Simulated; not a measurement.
## Electronic structure of HfO₂ in real space

```yaml
crystal:
  lattice:
    - [5.55640, 0.00000, 0.00000]
    - [0.00000, 3.33360, 0.00000]
    - [0.00000, 0.00000, 6.50500]
  atoms:
    - { symbol: Hf, position: [0.74868, 0.75000, 0.60787] }
    - { symbol: Hf, position: [0.25132, 0.25000, 0.39213] }
    - { symbol: Hf, position: [0.24868, 0.75000, 0.89213] }
    - { symbol: Hf, position: [0.75132, 0.25000, 0.10787] }
    - { symbol: O, position: [0.63950, 0.25000, 0.42340] }
    - { symbol: O, position: [0.36050, 0.75000, 0.57660] }
    - { symbol: O, position: [0.13950, 0.25000, 0.07660] }
    - { symbol: O, position: [0.86050, 0.75000, 0.92340] }
    - { symbol: O, position: [0.52079, 0.25000, 0.84145] }
    - { symbol: O, position: [0.47921, 0.75000, 0.15855] }
    - { symbol: O, position: [0.02079, 0.25000, 0.65855] }
    - { symbol: O, position: [0.97921, 0.75000, 0.34145] }
```

Space group Pnma; a cell that goes back to a database of computed crystals (as listed there, or changed since), not necessarily the ambient phase; computed pressure about 3 GPa in this cell.

All numbers below come from Kohn-Sham DFT of a periodic cell, PBE, built-in PAW.

Core electrons are frozen (PAW), and the valence fields are smoothed inside the atomic spheres.

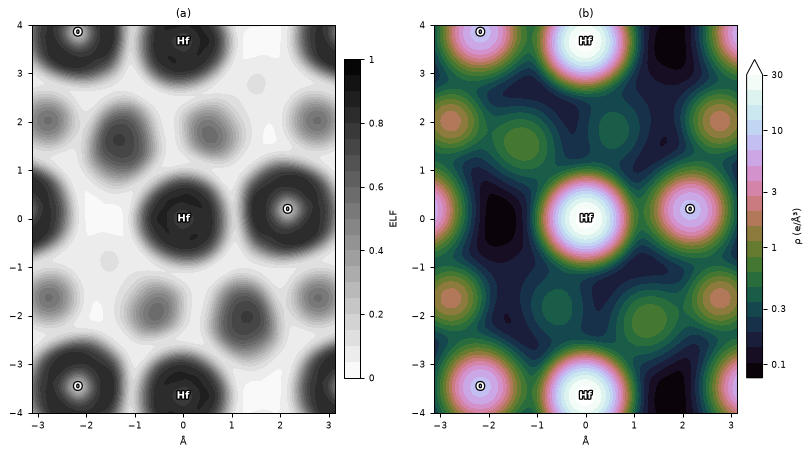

Figure 1. (a) electron localisation function; (b) valence electron density on the (011̄) plane of the conventional cell.

> Read the bonding off the picture.

Atoms in the plane: Hf and O. Atoms just off the plane (Hf, 0.8 Å away and O, 0.8 Å away) can leave unmarked features too. Hf–O (2.17 Å): ρ is about 0.62 e/Å³ halfway; the ELF peaks at about 0.85 in the valence shell of O, 0.6 Å from its nucleus, and drops to about 0.15 between the two atoms (no shared electron pair shows on this line). Between the atoms the lowest density in this plane is 0.08 e/Å³. The features right at Hf lie inside the PAW spheres, where the map follows smoothed inner orbitals and isn't to be read closely.

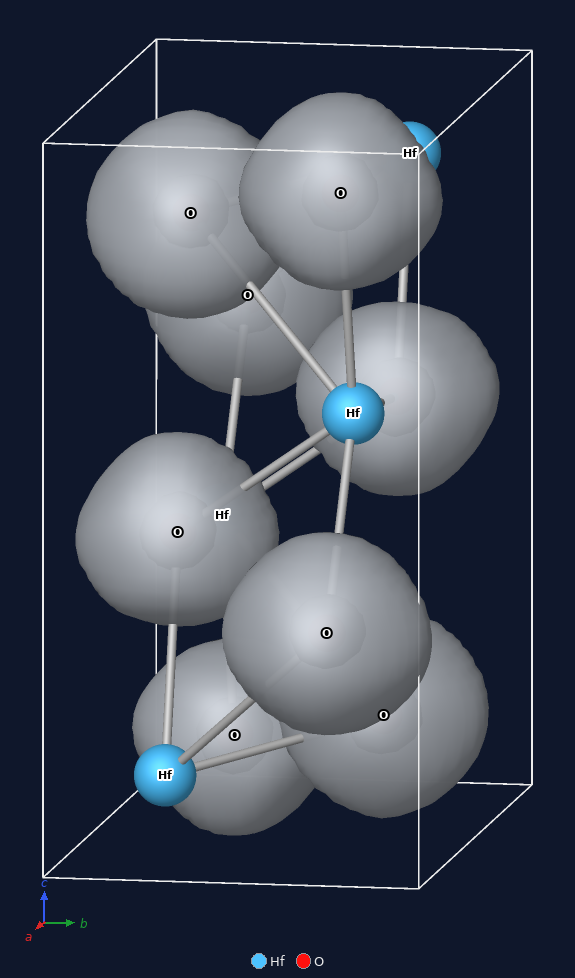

Figure 2. Isosurface of the ELF at 0.65 (grey), seen slightly off an axis. Only the valence region is drawn (cores and ρ < 0.01 e/Å³ removed). Sticks mark near contacts.

> Identify the bonds, lone pairs and shells in this picture.

At this value the surface marks out eight regions wrapped around O (the valence shell of each), counted in one cell of 12 atoms. Any copies at cell faces, edges or corners count once.


Hf–O (2.14 Å): the ELF peaks at about 0.85 in the valence shell of O, 0.6 Å from its nucleus, and drops to about 0.20 between the two atoms (no localised pair shows between them). Hf–O (2.27 Å): the ELF peaks at about 0.85 in the valence shell of O, 0.6 Å from its nucleus, and drops to about 0.15 between the two atoms: no shared electron pair shows on this line.

> Metal or insulator at this level of theory?

It is gapped, with a Kohn–Sham gap of 3.5 eV on the k-point mesh, an upper bound to the gap of this method.

Timing: the PBE single point behind this (12 atoms in its input) took 12 s on 4 threads of Arm Neoverse V2, with a peak memory of 0.76 GiB. Launch command: `dft run input.yaml --threads 4 --pin off --max-ram 11264MiB --backend cpu --events-out ev --progress --plain --runs-dir out`. The host was shared with other jobs. The program was a development build.
